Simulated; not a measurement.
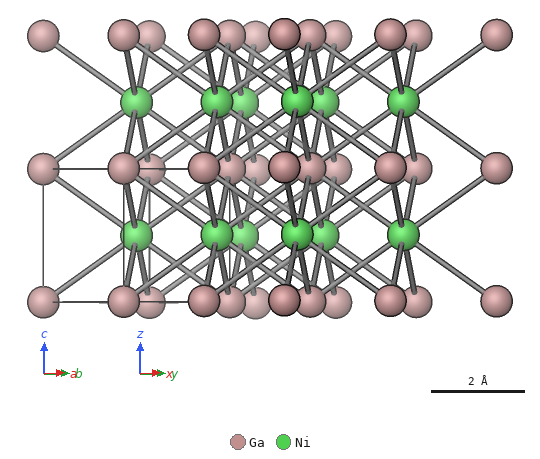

A scan of solid GaNi (Pm-3m): Ni2 (one in each cell of 2 atoms) is moved over the plane of the Cartesian directions [1 1 0] and z, all else fixed. The picture shows the reference cell. Style: ball-and-stick. Shown: the cell of the calculation, repeated 3 × 2 × 2 with one cell outlined, nearly along the normal of the scanned plane.

These are results of an electronic-structure code, DFT PBEsol, scalar-relativistic, plane waves, PAW, not measurements. Set-up: plane-wave cutoff 420 eV; k-point mesh 16 × 16 × 16; occupations gaussian; smearing width 0.15 eV; no spin polarisation. Energies (free energies at the smearing named) are counted from the cell as listed in its source, which wasn't relaxed.

```
Ga Ni
1.0
     2.88600    0.00000    0.00000
     0.00000    2.88600    0.00000
     0.00000    0.00000    2.88600
Ga Ni
1 1
Direct
  0.00000 0.00000 0.00000
  0.50000 0.50000 0.50000
```

### What energies does the calculation give on a grid with rows −0.20, −0.10, 0.00, 0.10, 0.20 and columns −0.20, −0.10, 0.00, 0.10, 0.20 (displacement along [1 1 0] (Å); displacement along z (Å))?

Rows: displacement along [1 1 0] (Å); columns: displacement along z (Å); values in meV/cell.

|  | −0.20 | −0.10 | 0.00 | 0.10 | 0.20 |
| --- | --- | --- | --- | --- | --- |
| −0.20 | 225.0 | 134.3 | 104.1 | 134.3 | 225.0 |
| −0.10 | 129.1 | 51.1 | 25.0 | 51.1 | 129.1 |
| 0.00 | 98.8 | 24.7 | 0.0 | 24.7 | 98.8 |
| 0.10 | 129.1 | 51.1 | 25.0 | 51.1 | 129.1 |
| 0.20 | 225.0 | 134.3 | 104.1 | 134.3 | 225.0 |

In pairs of (displacement along [1 1 0] (Å); displacement along z (Å)): the lowest computed point lies at (0.00, 0.00) (0.0 meV/cell), the highest at (−0.20, −0.20), (0.20, 0.20), (0.20, −0.20), (−0.20, 0.20) (225.0 meV/cell).  Over the ranges scanned the energy rises by about as much along both axes.

Limits of the set-up: an element that often carries a moment was run without spin polarisation.

Run times: 9 of the runs behind this (PBEsol single point; inputs of 2 atoms) needed 6.1 to 77 s of wall time each (median 30 s), on one thread of Arm Neoverse V1. Launch command: `dft run input.yaml --threads 1 --pin off --max-ram 2560MiB --backend cpu --events-out ev --progress --plain --runs-dir out`. The hosts were shared, and the program was a development build.
